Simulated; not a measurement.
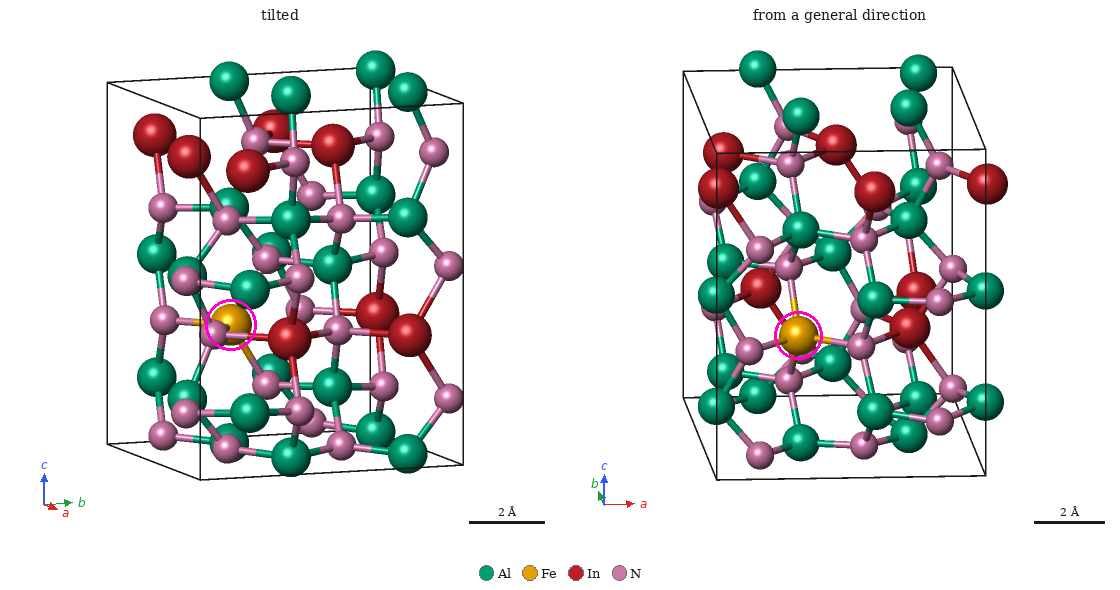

The image is a ball-and-stick drawing of a crystal, viewed slightly off an axis and from a general direction. Atoms at the boundary of the supercell (the box) are drawn once for each face, edge or corner they touch. The host is Al$_{2}$InN$_{3}$, in a cell of 48 sites, and the cell is neutral. A ring marks the defect's site.

How does this supercell depart from the perfect host?

Iron on an indium site (a substitutional impurity). It is bonded to four N in a tetrahedral arrangement at about 2.0 Å.

Computational set-up: unnamed code, DFT PBE, scalar-relativistic, plane waves, PAW, a plane-wave cutoff of 420 eV, a 2×2×2 grid in reciprocal space, Gaussian smearing of 0.01 eV, collinear spins.

Does the calculation give a net moment?

Yes, a net moment of 5.0 μB per cell in this solution.

The atoms were relaxed in the host's cell with DFT PBE, scalar-relativistic, plane waves, PAW.

Run time: the PBE relaxation behind this (48 atoms in its input) needed 43 s (wall time) on 4 threads of Intel Xeon Platinum 8488C (Sapphire Rapids), with a peak memory of 2.4 GiB. The machine was shared with other jobs. The program was a development build.
